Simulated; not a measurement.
Geometry optimisation.

Program: an electronic-structure code.

```
crystal:
  lattice:
    - [3.0461526273, 0.0, 0.0]
    - [0.0, 3.0461526273, 0.0]
    - [0.0, 0.0, 3.0461526273]
  atoms:
    - { symbol: Ti, position: [0.5, 0.5, 0.5] }
    - { symbol: Ru, position: [0.0, 0.0, 0.0] }
basis:
  ecutwfc: 420
kpoints:
  mp_grid: { grid: [14, 14, 14] }
hamiltonian:
  xc: lda
scf:
  occupations: { method: fermi_dirac, width: 0.15 }
output:
  forces: true
  stress: true
  eigenvalues: true
relax:
  adjacent_minimum: "off"
  f_tol: 0.001
  max_steps: 60
  cell: { stress_tol: 0.01 }
```

How does the optimisation go?

Answer. The optimisation met its thresholds at geometry 4, counting the start as the first. The energy fell by about 6.4 meV/atom from the first step to the last. All forces vanish by symmetry, so only the cell moves. The volume shrinks from 14.13 to 13.79 Å³ per atom (−2.4 %), overshooting to 13.53 at step 2, as the pressure goes from −5.8 GPa to about 0 GPa.

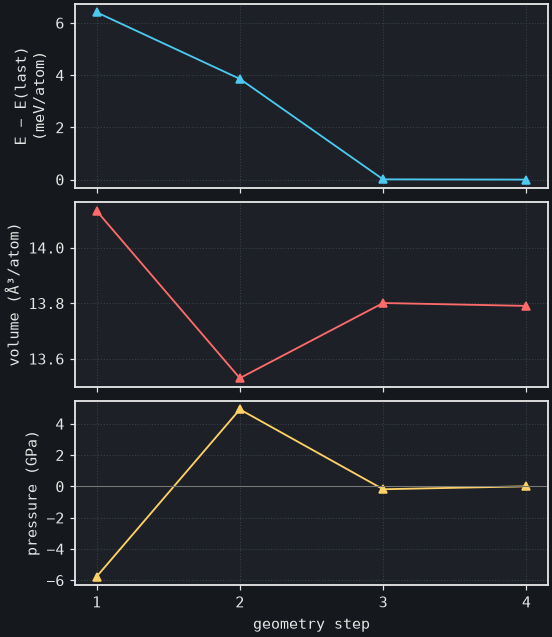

History of the run, step by step. Atoms and cell relax. A closing SCF on a freshly chosen basis isn't drawn.

Timing: the LDA cell relaxation behind this (2 atoms in its input) took 29 s on one thread (processor not recorded). The program was a development build.
